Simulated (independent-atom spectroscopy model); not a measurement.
# NbInS2: spectra and optical constants from atomic data

Ahead of a measurement on NbInS2, estimate its thin-foil X-ray spectrum, its X-ray refractive index, its fluorescence spectrum and its core-loss edges.

The numbers are computed with independent-atom spectroscopy model (version 2): independent atoms, textbook formulas over atomic cross sections; no chemical shifts or fine structure; level and line energies, yields and scattering factors come from tables.

### Step 1. Composition and density

```
formula          : NbInS2
density          : 5.347 g/cm³ (from a DFT-relaxed cell)
molar mass       : 271.84 g/mol
atoms per volume : 47.4 per nm³
```

| element | atoms (%) | mass (%) |
| --- | --- | --- |
| Nb | 25.0 | 34.2 |
| In | 25.0 | 42.2 |
| S | 50.0 | 23.6 |

### Step 2. EDX spectrum in the electron microscope

Model: thin-foil X-ray emission: photons = atoms x relativistic binary-encounter-Bethe cross section (averaged denominator) with Coster-Kronig feeding x tabulated yield and branching; no absorption or detector response; main K, L (from Ca) and M (from Gd) lines over 0.5 percent, close pairs merged.

Given to the script:

```json
{
  "elements": ["Nb", "In", "S"],
  "counts": [1, 1, 2],
  "density": 5.347,
  "beam_energy": 300.0,
  "range_end": 20
}
```

Units: density in g/cm³, beam_energy in keV, range_end in keV.

Result record (digits trimmed):

```text
status: converged
line_element: ["Nb", "Nb", "Nb", "Nb", "S", "Nb", "Nb", "Nb", "S", "Nb", "In", "In", "In", "In", "In", "In", "In", "In", "Nb", "Nb", "Nb", "Nb"]
line_name: ["Ll", "Ln", "La1+2", "Lb1", "Ka1+2", "Lb3+4", "Lb2+15", "Lg1", "Kb1+3", "Lg2+3", "Ll", "Ln", "La1+2", "Lb1", "Lb3+4", "Lb2+15", "Lg1", "Lg2+3", "Ka2", "Ka1", "Kb1+3", "Kb2"]
line_energy [keV]: [1.9021, 1.9963, 2.1656, 2.2573, 2.3074, 2.3291, 2.3673, 2.4615, 2.464, 2.6638, 2.9045, 3.1124, 3.2862, 3.4872, 3.5588, 3.7139, 3.9218, 4.1601, 16.521, 16.615, 18.617, 18.952]
line_intensity [% of strongest]: [2.2414, 0.65119, 58.458, 20.992, 100.0, 4.7695, 1.4209, 0.51851, 6.174, 0.71665, 2.0696, 0.63091, 55.364, 21.714, 5.6358, 6.0872, 2.436, 1.08, 10.376, 19.822, 5.0146, 0.73917]
```

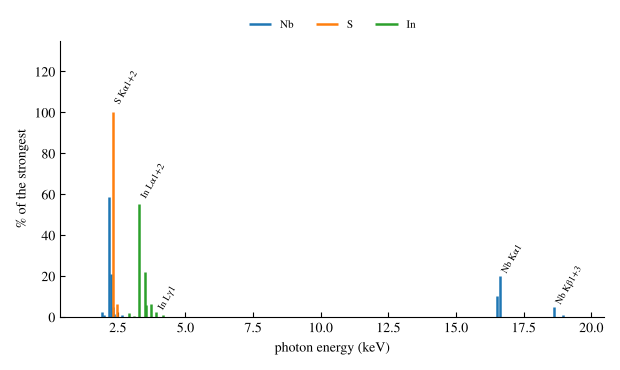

Stick spectrum (EDX); heights are relative areas.

### Step 3. X-ray refractive index

Model: refractive index n = 1 - delta + i beta from Henke atomic scattering factors, independent atoms (rough under about 100 eV); 1/e length of the intensity, critical angle sqrt(2 delta) where beta is under 0.3 delta.

Given to the script:

```json
{
  "elements": ["Nb", "In", "S"],
  "counts": [1, 1, 2],
  "density": 5.347,
  "photon_energy": [91.84, 676.8, 903.0, 2970.0, 5414.7, 6090.0, 6403.8, 6930.3, 9251.7, 10500.0]
}
```

Units: density in g/cm³, photon_energy in eV.

Result record (digits trimmed):

```text
status: converged
delta: [0.043099, 0.0014764, 0.0010136, 0.00010105, 3.384e-05, 2.6948e-05, 2.4414e-05, 2.0873e-05, 1.1679e-05, 9.039e-06]
beta: [0.024858, 0.00091896, 0.00041302, 2.2229e-05, 4.657e-06, 3.0325e-06, 2.5215e-06, 1.8811e-06, 6.3954e-07, 3.9756e-07]
attenuation_length [um]: [0.043217, 0.15863, 0.26454, 1.4944, 3.9127, 5.3425, 6.1103, 7.5682, 16.675, 23.635]
critical_angle [deg]: ["-", "-", "-", 0.81454, 0.47136, 0.42063, 0.40036, 0.3702, 0.27691, 0.24361]
electron_density [1/A^3]: 1.445
```

The same by photon energy:

| energy (eV) | λ (nm) | δ | β | β/δ | 1/e length (μm) |
| --- | --- | --- | --- | --- | --- |
| 91.840 | 13.50 | 0.0431 | 0.0249 | 0.58 | 0.0432 |
| 676.80 | 1.832 | 0.00148 | 9.19e-04 | 0.62 | 0.159 |
| 903.00 | 1.373 | 0.00101 | 4.13e-04 | 0.41 | 0.265 |
| 2970.0 | 0.4175 | 1.01e-04 | 2.22e-05 | 0.22 | 1.49 |
| 5414.7 | 0.2290 | 3.38e-05 | 4.66e-06 | 0.14 | 3.91 |
| 6090.0 | 0.2036 | 2.69e-05 | 3.03e-06 | 0.11 | 5.34 |
| 6403.8 | 0.1936 | 2.44e-05 | 2.52e-06 | 0.10 | 6.11 |
| 6930.3 | 0.1789 | 2.09e-05 | 1.88e-06 | 0.090 | 7.57 |
| 9251.7 | 0.1340 | 1.17e-05 | 6.40e-07 | 0.055 | 16.7 |
| 10500 | 0.1181 | 9.04e-06 | 3.98e-07 | 0.044 | 23.6 |

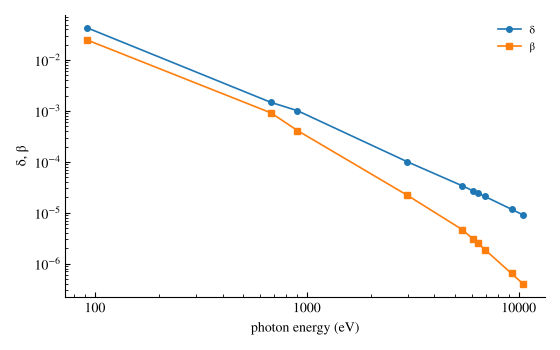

δ and β at the energies asked; the lines only join the points, and edges between them don't show.

### Step 4. XRF spectrum

Model: primary fluorescence of a thick sample under monochromatic X-rays (Sherman equation, cascade cross sections of xraylib); no secondary enhancement or detector response; lines over 1 keV and 0.3 percent, close pairs merged; depth is the 1/e depth of the way in and out.

Given to the script:

```json
{
  "elements": ["Nb", "In", "S"],
  "counts": [1, 1, 2],
  "density": 5.347,
  "photon_energy": 40.0,
  "incidence_angle": 30,
  "take_off_angle": 60
}
```

Units: density in g/cm³, photon_energy in keV, incidence_angle in degrees, take_off_angle in degrees.

Result record (digits trimmed):

```text
status: converged
line_element: ["In", "Nb", "Nb", "Nb", "Nb", "In", "In", "In", "In"]
line_name: ["La1+2", "Ka2", "Ka1", "Kb1+3", "Kb2", "Ka2", "Ka1", "Kb1+3", "Kb2"]
line_energy [keV]: [3.2862, 16.521, 16.615, 18.617, 18.952, 24.002, 24.21, 27.263, 27.863]
line_intensity [% of strongest]: [0.37572, 24.302, 46.808, 13.782, 2.0756, 52.704, 100.0, 32.336, 6.066]
line_depth [um]: [1.6451, 35.541, 35.835, 41.706, 42.612, 36.779, 37.212, 43.176, 44.254]
```

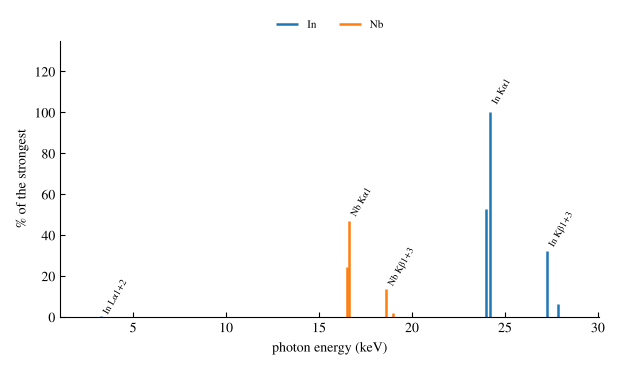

Stick spectrum (XRF); heights are relative areas.

### Step 5. EELS edges

Model: core-loss signal of a thin specimen = atoms x partial cross section (first Born, Dirac-Hartree-Slater continuum), each subshell from its own tabulated edge; single scattering, no white lines; K, p, d and f edges from 35 to 3200 eV, the lower partner alone where a pair is split widely.

Given to the script:

```json
{
  "elements": ["Nb", "In", "S"],
  "counts": [1, 1, 2],
  "density": 5.347,
  "beam_energy": 100,
  "collection_angle": 10,
  "window": 100
}
```

Units: density in g/cm³, beam_energy in keV, collection_angle in mrad, window in eV.

Result record (digits trimmed):

```text
status: converged
edge_element: ["In", "S", "Nb", "Nb", "In", "In", "Nb", "S"]
edge_name: ["N23", "L23", "M45", "M23", "M45", "M3", "L3", "K"]
edge_energy [eV]: [73.5, 162.5, 202.3, 360.6, 443.9, 665.3, 2371.0, 2472.0]
edge_cross_section [b]: [28081.0, 54256.0, 36311.0, 3609.2, 11187.0, 726.75, 32.938, 12.832]
edge_signal [% of strongest]: [25.878, 100.0, 33.463, 3.3261, 10.31, 0.66974, 0.030354, 0.023651]
```

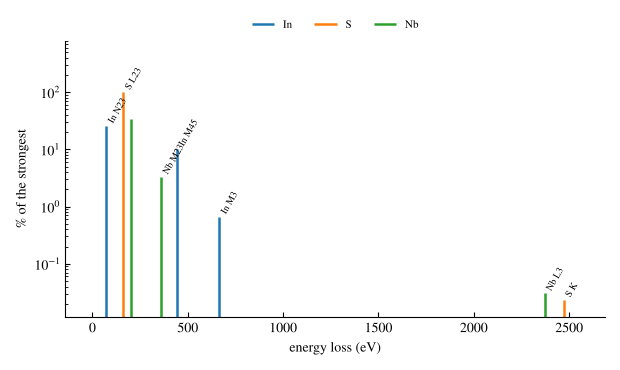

Stick spectrum (EELS), without widths or background.

### Step 6. Summary of results

```
                   quantity               value
   strongest thin-foil line  S Kα1+2, 2.307 keV
           δ, β at 10500 eV  9.04e-06, 3.98e-07
     1/e length at 10500 eV             23.6 μm
       critical angle there              0.244°
strongest fluorescence line   In Kα1, 24.21 keV
         depth of that line             37.2 μm
        strongest loss edge     S L23, 162.5 eV
```

In words: The strongest feature of the thin-foil spectrum is S Kα1+2 at 2.307 keV. With 25 % of the atoms, Nb carries 38 % of the listed signal. Nb Lβ1 and S Kα1+2 lie only 50 eV apart and may overlap, as may others. From 91.84 to 10500 eV the 1/e length grows by a factor of 550. In the fluorescence the strongest is In Kα1 at 24.21 keV; In gives 69 % of the summed signal with 25 % of the atoms. S shows nothing within the model's range and threshold. The strongest feature of the loss spectrum is S L23 at 162.5 eV. With 50 % of the atoms, S carries 58 % of the listed signal. These are estimates from free-atom data; close to edges a real sample differs.
